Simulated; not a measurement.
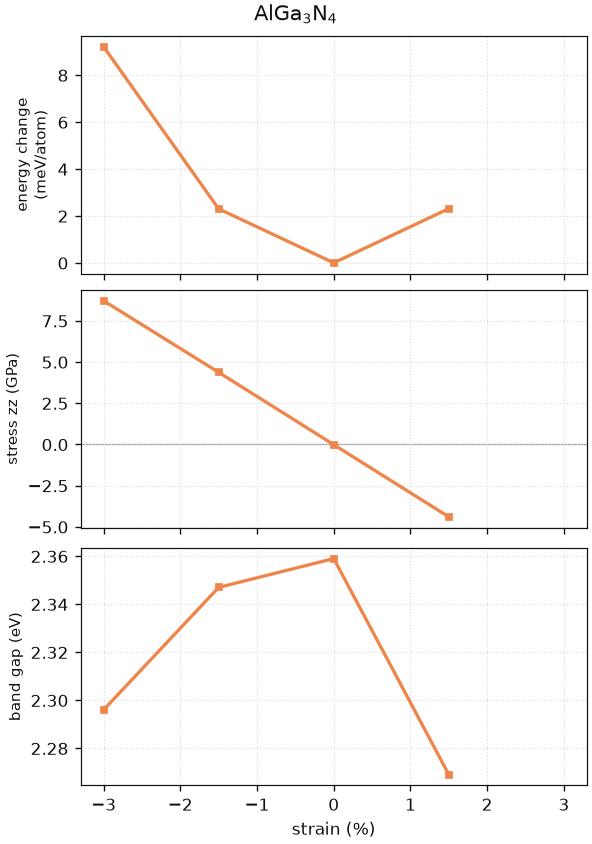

The plot gives the computed energy change, stress zz and band gap against strain for AlGa₃N₄, space group Pm (No. 6).

Cell as given: a = 5.142 Å, b = 3.165 Å, c = 5.478 Å, α = 90.00°, β = 90.04°, γ = 90.00°; 8 atoms.

Computed with an electronic-structure code: energy, stress and cell of a relaxed crystal along a series of strains, atoms and what the cell freedom names relaxed within the symmetry; stress is positive in compression; plane waves with PAW datasets, Γ-centred k mesh; energies extrapolated to zero smearing. Level: PBEsol, no spin polarisation.

```csv
setting,value
wave cutoff,420 eV
k mesh,6×8×6
occupations,Gaussian
smearing width,0.02 eV
strain kind,uniaxial along c
cell freedom,"lengths a and b free, angles held"
```

The point at strain 3.0 % is left out of the plot. What does the calculation give there?

```
strain (%)  energy change (meV/atom)  stress zz (GPa)  band gap (eV)
       3.0                      9.10            -8.75          2.169
```

Time and hardware: 5 timed runs behind this (inputs of 8 atoms) took 10 s to 2.5 min of wall time each (median 1.8 min), on 2 threads of Intel Xeon Platinum 8259CL (Skylake/Cascade Lake) or Intel Xeon Platinum 8375C (Ice Lake). The hosts were shared with other jobs. The program was a development build.
